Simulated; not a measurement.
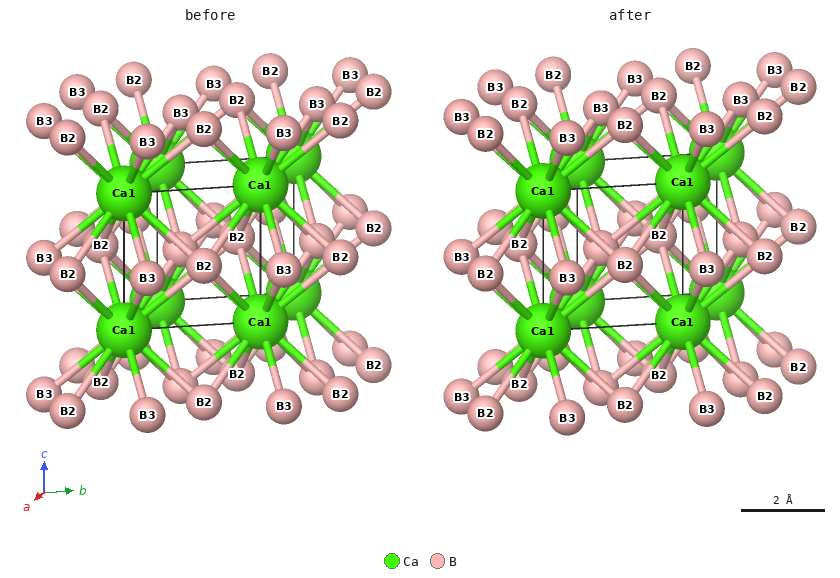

Left: a symmetric starting cell of CaB₂ (made from another compound by putting Ca in place of Be). Right: the same structure after one change, at the same scale. Style: ball-and-stick. Shown: the cell of the calculation, slightly off an axis.

Method: DFT PBE, scalar-relativistic, plane waves, PAW. Settings: plane-wave cutoff 420 eV; k-point mesh 15 × 15 × 12; occupations gaussian; smearing width 0.1 eV; no spin polarisation.

Q: What was changed?

A: All lengths are scaled by +2.3 % (volume +7.1 %), the atoms keeping their fractional coordinates. No relaxation follows. The starting cell wasn't computed here and needn't be at equilibrium, so the pressure needn't be due to the change alone.

Q: How do the computed properties respond?

A: Near-neighbour distances before and after: B–Ca 2.624 → 2.685 Å. The space group stays P6/mmm (No. 191). The pressure is −4.0 GPa (not all of it need come from the change, since the unchanged cell can be under pressure at this level too). The principal stresses (compression positive) are 20.4 GPa along c and −16.2 GPa across it. All forces vanish by symmetry.

The PBE single point behind this (3 atoms in its input) needed 11 s on one thread (processor not recorded). Launch command: `dft run input.yaml --threads 1 --pin off --max-ram 1331MiB --backend cpu --events-out ev --progress --plain --runs-dir out`. The program was a development build.
